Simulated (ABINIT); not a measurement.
## Ge: optical-spectrum calculation (part 2 of 2)

The same run, continued: Ge (Fd-3m, 2 atoms in the cell); Kohn-Sham DFT of a periodic cell, PBEsol, PseudoDojo NC SR PBEsol v0.4.1 standard, no spin polarisation (ABINIT 10.8.3); cutoff 952.4 eV, 6×6×6 k-mesh, fermi-dirac of 0.05 eV. The structure derives from an entry of the Crystallography Open Database.

Geometry of the input (Å; fractional positions):
```
0.0000  2.8289  2.8289
2.8289  0.0000  2.8289
2.8289  2.8289  0.0000
Ge 0.7500  0.7500  0.7500
Ge 0.5000  0.5000  0.5000
```

What the program printed, continued:
```
--- !ResultsGS
iteration_state: {dtset: 1, }
comment   : Summary of ground state results
lattice_vectors:
- [  0.0000000,   5.3458651,   5.3458651, ]
- [  5.3458651,   0.0000000,   5.3458651, ]
- [  5.3458651,   5.3458651,   0.0000000, ]
lattice_lengths: [   7.56019,    7.56019,    7.56019, ]
lattice_angles: [ 60.000,  60.000,  60.000, ] # degrees, (23, 13, 12)
lattice_volume:   3.0555120E+02
convergence: {deltae: -7.390E-13, res2:  2.387E-14, residm:  1.514E-10, diffor: null, }
etotal    :  -1.78402460E+02
entropy   :   0.00000000E+00
fermie    :   1.44747184E-01
cartesian_stress_tensor: # hartree/bohr^3
- [  4.26223363E-05,   0.00000000E+00,   0.00000000E+00, ]
- [  0.00000000E+00,   4.26223363E-05,   0.00000000E+00, ]
- [  0.00000000E+00,   0.00000000E+00,   4.26223363E-05, ]
pressure_GPa:  -1.2540E+00
xred      :
- [  7.5000E-01,   7.5000E-01,   7.5000E-01, Ge]
- [  5.0000E-01,   5.0000E-01,   5.0000E-01, Ge]
cartesian_forces: # hartree/bohr
- [  1.38514051E-28,   1.00737492E-28,  -3.14804662E-28, ]
- [ -1.38514051E-28,  -1.00737492E-28,   3.14804662E-28, ]
force_length_stats: {min:   3.58379910E-28, max:   3.58379910E-28, mean:   3.58379910E-28, }
...

 Integrated electronic density in atomic spheres:
 ------------------------------------------------
 Atom  Sphere_radius  Integrated_density
    1        2.00000         11.55752235
    2        2.00000         11.56117852
================================================================================

 ----iterations are completed or convergence reached----

 Mean square residual over all n,k,spin=   58.899E-14; max=  15.137E-11
 reduced coordinates (array xred) for    2 atoms
       0.750000000000      0.750000000000      0.750000000000
       0.500000000000      0.500000000000      0.500000000000
 rms dE/dt=  1.4728E-27; max dE/dt=  2.1541E-27; dE/dt below (all hartree)
    1       0.000000000000      0.000000000000     -0.000000000000
    2      -0.000000000000     -0.000000000000      0.000000000000

 cartesian coordinates (angstrom) at end:
    1      4.24336499721219     4.24336499721219     4.24336499721219
    2      2.82890999814146     2.82890999814146     2.82890999814146

 cartesian forces (hartree/bohr) at end:
    1      0.00000000000000     0.00000000000000    -0.00000000000000
    2     -0.00000000000000    -0.00000000000000     0.00000000000000
 frms,max,avg= 2.0691074E-28 3.1480466E-28   0.000E+00  0.000E+00  0.000E+00 h/b

 cartesian forces (eV/Angstrom) at end:
    1      0.00000000000000     0.00000000000000    -0.00000000000000
    2     -0.00000000000000    -0.00000000000000     0.00000000000000
 frms,max,avg= 1.0639778E-26 1.6187907E-26   0.000E+00  0.000E+00  0.000E+00 e/A
 length scales=  7.560194971200  7.560194971200  7.560194971200 bohr
              =  4.000682886028  4.000682886028  4.000682886028 angstroms
 Fermi (or HOMO) energy (hartree) =   0.14475   Average Vxc (hartree)=  -0.37654
 Eigenvalues (hartree) for nkpt=  28  k points:
 kpt#   1, nband= 18, wtk=  0.02778, kpt= -0.0833 -0.1667  0.0000 (reduced coord)
  -0.76997   -0.76978   -0.76949   -0.76775   -0.76730   -0.76164   -0.76060   -0.76027
  -0.75981   -0.75933   -0.31486    0.03963    0.11184    0.11438    0.20988    0.22786
   0.28042    0.29135
      occupation numbers for kpt#   1
   2.00000    2.00000    2.00000    2.00000    2.00000    2.00000    2.00000    2.00000
   2.00000    2.00000    2.00000    2.00000    2.00000    2.00000    0.00000    0.00000
   0.00000    0.00000
 prteigrs : prtvol=0 or 1, do not print more k-points.

--- !EnergyTerms
iteration_state     : {dtset: 1, }
comment             : Components of total free energy in Hartree
kinetic             :  1.33968114650099E+02
hartree             :  5.52963011877008E+01
xc                  : -4.31912978298158E+01
Ewald energy        : -9.87503790980594E+01
psp_core            :  5.65725408313867E+00
local_psp           : -1.37065480274722E+02
non_local_psp       : -9.43169591038026E+01
internal            : -1.78402446385461E+02
'-kT*entropy'       : -1.31599314318636E-05
total_energy        : -1.78402459545393E+02
total_energy_eV     : -4.85457823392268E+03
band_energy         : -1.58043182093769E+01
...

 Cartesian components of stress tensor (hartree/bohr^3)
  sigma(1 1)=  4.26223363E-05  sigma(3 2)=  0.00000000E+00
  sigma(2 2)=  4.26223363E-05  sigma(3 1)=  0.00000000E+00
  sigma(3 3)=  4.26223363E-05  sigma(2 1)=  0.00000000E+00

-Cartesian components of stress tensor (GPa)         [Pressure= -1.2540E+00 GPa]
- sigma(1 1)=  1.25399243E+00  sigma(3 2)=  0.00000000E+00
- sigma(2 2)=  1.25399243E+00  sigma(3 1)=  0.00000000E+00
- sigma(3 3)=  1.25399243E+00  sigma(2 1)=  0.00000000E+00

================================================================================
== DATASET  2 ==================================================================

--- !DatasetInfo
iteration_state: {dtset: 2, }
dimensions: {natom: 2, nkpt: 28, mband: 30, nsppol: 1, nspinor: 1, nspden: 1, mpw: 3038, }
cutoff_energies: {ecut:  35.0, pawecutdg:  -1.0, }
electrons: {nelect:   2.80000000E+01, charge:   0.00000000E+00, occopt:   3.00000000E+00, tsmear:   1.83746611E-03, }
meta: {optdriver: 0, ionmov: 0, optcell: 0, iscf: -3, paral_kgb: 0, }
...

 mkfilename : getden/=0, take file _DEN from output of DATASET   1.

 Real(R)+Recip(G) space primitive vectors, cartesian coordinates (Bohr,Bohr^-1):
 R(1)=  0.0000000  5.3458651  5.3458651  G(1)= -0.0935302  0.0935302  0.0935302
 R(2)=  5.3458651  0.0000000  5.3458651  G(2)=  0.0935302 -0.0935302  0.0935302
 R(3)=  5.3458651  5.3458651  0.0000000  G(3)=  0.0935302  0.0935302 -0.0935302
 Unit cell volume ucvol=  3.0555120E+02 bohr^3
 Angles (23,13,12)=  6.00000000E+01  6.00000000E+01  6.00000000E+01 degrees

 getcut: wavevector=  0.0000  0.0000  0.0000  ngfft=  45  45  45
         ecut(hartree)=     35.000   => boxcut(ratio)=   2.18535
--------------------------------------------------------------------------------

================================================================================

--- !BeginCycle
iteration_state: {dtset: 2, }
solver: {iscf: -3, nstep: 120, nline: 4, wfoptalg: 0, }
tolerances: {tolwfr: 1.00E-12, }
...

     iter   Etot(hartree)      deltaE(h)  residm     vres2
 Non-SCF case, kpt    1 ( -0.08333 -0.16667  0.00000), residuals and eigenvalues=
  9.92E-13  6.10E-13  1.77E-13  1.50E-13  3.18E-13  2.38E-13  3.07E-13  2.12E-13
  9.87E-13  4.18E-13  6.58E-13  2.28E-13  7.08E-13  9.35E-13  2.19E-13  3.71E-13
  5.38E-13  8.48E-13  6.29E-13  3.98E-13  3.93E-13  6.87E-13  4.50E-13  9.74E-13
  5.73E-13  9.38E-13  5.94E-13  3.70E-10  2.92E-08  1.92E-07
 -7.6997E-01 -7.6978E-01 -7.6949E-01 -7.6775E-01 -7.6730E-01 -7.6164E-01
 -7.6060E-01 -7.6027E-01 -7.5981E-01 -7.5933E-01 -3.1486E-01  3.9629E-02
  1.1184E-01  1.1438E-01  2.0988E-01  2.2786E-01  2.8042E-01  2.9135E-01
  4.1612E-01  4.2746E-01  4.8251E-01  5.3104E-01  5.8413E-01  6.1902E-01
  7.3484E-01  9.0010E-01  9.0300E-01  9.8620E-01  1.0158E+00  1.0385E+00
 prteigrs : prtvol=0 or 1, do not print more k-points.

--- !ResultsGS
iteration_state: {dtset: 2, }
comment   : Summary of ground state results
lattice_vectors:
- [  0.0000000,   5.3458651,   5.3458651, ]
- [  5.3458651,   0.0000000,   5.3458651, ]
- [  5.3458651,   5.3458651,   0.0000000, ]
lattice_lengths: [   7.56019,    7.56019,    7.56019, ]
lattice_angles: [ 60.000,  60.000,  60.000, ] # degrees, (23, 13, 12)
lattice_volume:   3.0555120E+02
convergence: {deltae:  0.000E+00, res2:  0.000E+00, residm:  9.973E-13, diffor:  0.000E+00, }
etotal    :  -1.78402460E+02
entropy   :   0.00000000E+00
fermie    :   1.44747184E-01
cartesian_stress_tensor: null
pressure_GPa: null
xred      :
- [  7.5000E-01,   7.5000E-01,   7.5000E-01, Ge]
- [  5.0000E-01,   5.0000E-01,   5.0000E-01, Ge]
cartesian_forces: null
force_length_stats: {min: null, max: null, mean: null, }
...

 Integrated electronic density in atomic spheres:
 ------------------------------------------------
 Atom  Sphere_radius  Integrated_density
    1        2.00000         11.55752235
    2        2.00000         11.56117852
================================================================================

 ----iterations are completed or convergence reached----

 Mean square residual over all n,k,spin=   47.867E-14; max=  99.734E-14
 reduced coordinates (array xred) for    2 atoms
       0.750000000000      0.750000000000      0.750000000000
       0.500000000000      0.500000000000      0.500000000000

 cartesian coordinates (angstrom) at end:
    1      4.24336499721219     4.24336499721219     4.24336499721219
    2      2.82890999814146     2.82890999814146     2.82890999814146
 length scales=  7.560194971200  7.560194971200  7.560194971200 bohr
              =  4.000682886028  4.000682886028  4.000682886028 angstroms
 Eigenvalues (hartree) for nkpt=  28  k points:
 kpt#   1, nband= 30, wtk=  0.02778, kpt= -0.0833 -0.1667  0.0000 (reduced coord)
  -0.76997   -0.76978   -0.76949   -0.76775   -0.76730   -0.76164   -0.76060   -0.76027
  -0.75981   -0.75933   -0.31486    0.03963    0.11184    0.11438    0.20988    0.22786
   0.28042    0.29135    0.41612    0.42746    0.48251    0.53104    0.58413    0.61902
   0.73484    0.90010    0.90300    0.98620    1.01580    1.03852
      occupation numbers for kpt#   1
   2.00000    2.00000    2.00000    2.00000    2.00000    2.00000    2.00000    2.00000
   2.00000    2.00000    2.00000    2.00000    2.00000    2.00000    0.00000    0.00000
   0.00000    0.00000    0.00000    0.00000    0.00000    0.00000    0.00000    0.00000
   0.00000    0.00000    0.00000    0.00000    0.00000    0.00000
 prteigrs : prtvol=0 or 1, do not print more k-points.

--- !EnergyTerms
iteration_state     : {dtset: 2, }
comment             : Components of total free energy in Hartree
kinetic             :  1.33968114313212E+02
hartree             :  5.52963011877009E+01
xc                  : -4.31912978298158E+01
Ewald energy        : -9.87503790980594E+01
psp_core            :  5.65725408313867E+00
local_psp           : -1.37065480274722E+02
non_local_psp       : -9.43169588020893E+01
internal            : -1.78402446420636E+02
'-kT*entropy'       : -1.31599314001477E-05
total_energy        : -1.78402459580567E+02
...

--- !EnergyTermsDC
iteration_state     : {dtset: 2, }
comment             : '"Double-counting" decomposition of free energy'
band_energy         : -1.58043182290192E+01
Ewald energy        : -9.87503790980594E+01
psp_core            :  5.65725408313867E+00
xc_dc               : -6.95050031415273E+01
internal            : -1.78402446385467E+02
'-kT*entropy'       : -1.31599314001477E-05
total_energy_dc     : -1.78402459545399E+02
...

================================================================================
== DATASET  3 ==================================================================

--- !DatasetInfo
iteration_state: {dtset: 3, }
dimensions: {natom: 2, nkpt: 28, mband: 26, nsppol: 1, nspinor: 1, nspden: 1, mpw: 3038, }
cutoff_energies: {ecut:  35.0, pawecutdg:  -1.0, }
electrons: {nelect:   2.80000000E+01, charge:   0.00000000E+00, occopt:   3.00000000E+00, tsmear:   1.83746611E-03, }
meta: {optdriver: 8, wfk_task: 7, }
...

 mkfilename : getwfk/=0, take file _WFK from output of DATASET   2.

--------------------------------------------------------------------------------

 Computation of velocity matrix elements (DDK)

 Parameters extracted from the Abinit header:
    ecut:     35.0
    nkpt:    864
    mband:   30
    nsppol:  1
    nspinor: 1
    useylm:  0
    inclvkb: 2
    bmin: 1, bmax: 30
    Computing diagonal and off-diagonal matrix elements
    Between band index bmin: 1, bmax: 30

== END DATASET(S) ==============================================================
================================================================================

 -outvars: echo values of variables after computation  --------
            acell      7.5601949712E+00  7.5601949712E+00  7.5601949712E+00 Bohr
           etotal1    -1.7840245955E+02
           etotal2    -1.7840245955E+02
           etotal3     0.0000000000E+00
            fcart1     1.3851405117E-28  1.0073749176E-28 -3.1480466176E-28
                      -1.3851405117E-28 -1.0073749176E-28  3.1480466176E-28
            fcart3     0.0000000000E+00  0.0000000000E+00  0.0000000000E+00
                       0.0000000000E+00  0.0000000000E+00  0.0000000000E+00
            rprim      0.0000000000E+00  7.0710678120E-01  7.0710678120E-01
                       7.0710678120E-01  0.0000000000E+00  7.0710678120E-01
                       7.0710678120E-01  7.0710678120E-01  0.0000000000E+00
           strten1     4.2622336317E-05  4.2622336317E-05  4.2622336317E-05
                       0.0000000000E+00  0.0000000000E+00  0.0000000000E+00
           strten3     0.0000000000E+00  0.0000000000E+00  0.0000000000E+00
                       0.0000000000E+00  0.0000000000E+00  0.0000000000E+00
           xangst      4.2433649972E+00  4.2433649972E+00  4.2433649972E+00
                       2.8289099981E+00  2.8289099981E+00  2.8289099981E+00
             xred      7.5000000000E-01  7.5000000000E-01  7.5000000000E-01
                       5.0000000000E-01  5.0000000000E-01  5.0000000000E-01
 Calculation completed.
```

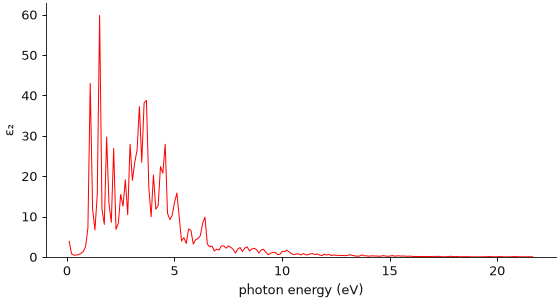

Imaginary part of the dielectric function (first component that the program prints). The highest peak, 59.8, lies at 1.52 eV.

Results in brief:

- outcome: converged
- space group (tolerance 0.01 Å): Fd-3m (227)
- electrons treated: 28
- free energy: −4854.5782 eV
- Fermi energy: 3.939 eV
- gap on the k-point mesh: 0.35 eV
- pressure: −1.25 GPa
- largest force (length of the vector): under 0.001 eV/Å

Also noted for this run: FFT mesh is not compatible with symmetries. Wavefunction symmetrization might be affected by large errors!. Points of doubt noted for this run: no intraband term.

Hardware used: one thread of Intel Xeon at 2.7 GHz. The host was shared with other jobs.
